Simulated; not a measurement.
Input

```
crystal:
  lattice:
    - [-2.1042279334, 2.1042279334, 4.9828927961]
    - [2.1042279334, -2.1042279334, 4.9828927961]
    - [2.1042279334, 2.1042279334, -4.9828927961]
  atoms:
    - { symbol: La, position: [0.0, 0.0, 0.0] }
    - { symbol: Ni, position: [0.25, 0.75, 0.5] }
    - { symbol: Ni, position: [0.75, 0.25, 0.5] }
    - { symbol: Ge, position: [0.6350542999, 0.6350542999, 0.0] }
    - { symbol: Ge, position: [0.3649457001, 0.3649457001, 0.0] }
basis:
  ecutwfc: 420
kpoints:
  mp_grid: { grid: [12, 12, 12] }
hamiltonian:
  xc: pbesol
scf:
  occupations: { method: gaussian, width: 0.1 }
output:
  forces: true
  stress: true
  eigenvalues: true
  write_density: true
  write_potential: true
  elf: true
  volumetric_format: npy
relax:
  adjacent_minimum: "off"
  f_tol: 0.005
  max_steps: 50
  cell: { stress_tol: 0.05 }
```

Command:

```sh
dft run input.yaml --threads 2 --pin off --max-ram 5120MiB --backend cpu --events-out ev --progress --plain --runs-dir out
```

Below, planes, directions and counts refer to the conventional cell (a = 4.15 Å, b = 4.15 Å, c = 9.80 Å, α = 90.00°, β = 90.00°, γ = 90.00°).

The fields are those of the relaxed geometry.

Space group I4/mmm; a structure from a database of computed crystals, not necessarily the ambient phase; computed without spin polarisation.

Computed with DFT PBEsol, scalar-relativistic, plane waves, PAW.

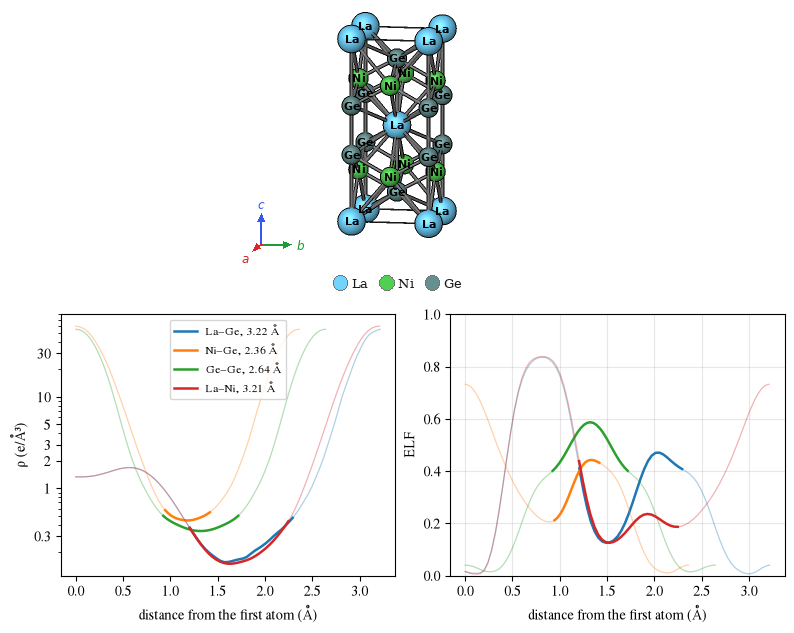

LaNi₂Ge₂. Valence pseudo-density and ELF along straight lines between neighbouring atoms. Thin, pale parts lie inside the atomic spheres. The structure is drawn too.

The density is the valence pseudo-density of a PAW calculation; it isn't the true density close to the nuclei.

### Compare the contacts.

La–Ge (3.22 Å): ρ at the midpoint is about 0.16 e/Å³; the ELF is about 0.15 at the midpoint: no localised pair shows between them.
Ni–Ge (2.36 Å): the density is about 0.45 e/Å³ at the midpoint; the ELF is about 0.40 at the midpoint.
Ge–Ge (2.64 Å): the density is about 0.34 e/Å³ at the midpoint; the ELF reaches about 0.60 near the midpoint.
La–Ni (3.21 Å): ρ is about 0.15 e/Å³ halfway; the ELF is about 0.15 at the midpoint (no localised pair shows between them).

The PBEsol cell relaxation behind this (5 atoms in its input) took 2.2 min (wall time) on 2 threads of Arm Neoverse V2, with a peak memory of 0.78 GiB. The host was shared with other jobs. The program was a development build.
